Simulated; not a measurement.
System: Al₂O₃, space group R3m (No. 160), 5 atoms in the primitive cell.

```cif
data_structure
_symmetry_space_group_name_H-M 'P 1'
_symmetry_Int_Tables_number 1
_cell_length_a 6.0215
_cell_length_b 6.0215
_cell_length_c 6.0215
_cell_angle_alpha 28.866
_cell_angle_beta 28.866
_cell_angle_gamma 28.866
_cell_volume 45.00
loop_
_atom_site_label
_atom_site_type_symbol
_atom_site_fract_x
_atom_site_fract_y
_atom_site_fract_z
_atom_site_occupancy
Al1 Al 0.30674 0.30674 0.30674 1
Al2 Al 0.80706 0.80706 0.80706 1
O1 O 0.19349 0.19349 0.19349 1
O2 O 0.41788 0.41788 0.41788 1
O3 O 0.97183 0.97183 0.97183 1
```

PBEsol, all-electron LAPW, no spin polarisation, no spin-orbit coupling, 10×10×10 k mesh, Fermi-Dirac smearing of 0.05 eV.

Predict the main features of the band structure and density of states. The path is Γ–L–B1.

An insulator. The gap along this path is 4.19 eV and direct: both edges lie at Γ. The top valence level at Γ is a single band, not degenerate (spin aside). The top valence band spans 1.0 eV and the lowest conduction band 3.8 eV. The direct gaps are 4.19 eV at Γ, 8.84 eV at B1 and 7.68 eV at L.

LDA, GGA and most meta-GGA functionals understate gaps. The usual form of Al2O3 is corundum. In reduced coordinates of the cell that was run, L is (0.5, 0, 0) and B1 is (0.5, 0.182, −0.182).

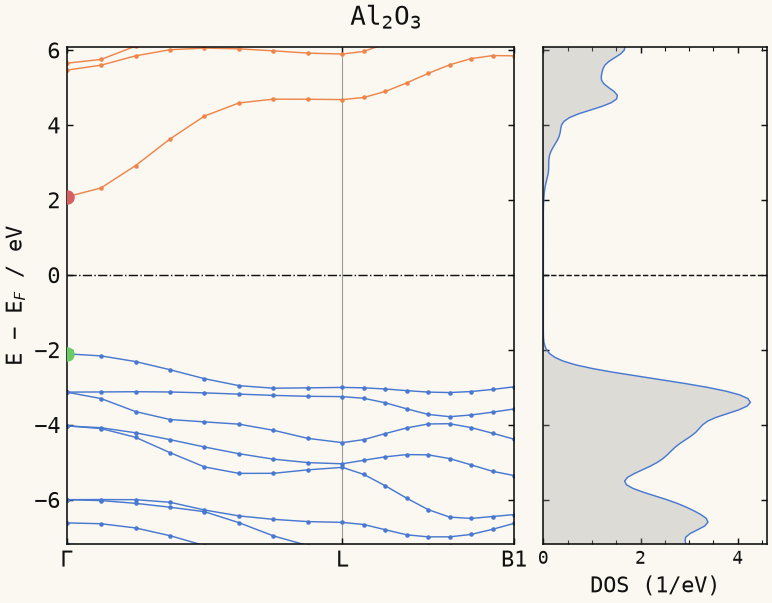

Band structure and density of states. Energies are counted from the Fermi level. The DOS curve is built from the levels of the k mesh with Gaussians 0.55 eV wide, which also blur the band edges; ripples of that width can come from the mesh.

Cost: the PBEsol band structure behind this (5 atoms in its input) took 17 s on 4 threads of Intel Xeon 6975P-C (Granite Rapids), with a peak memory of 0.72 GiB. Command: `dft run input.yaml --threads 4 --pin off --max-ram 12288MiB --backend cpu --events-out ev --progress --plain --runs-dir out`. The host was shared, and the program was a development build.
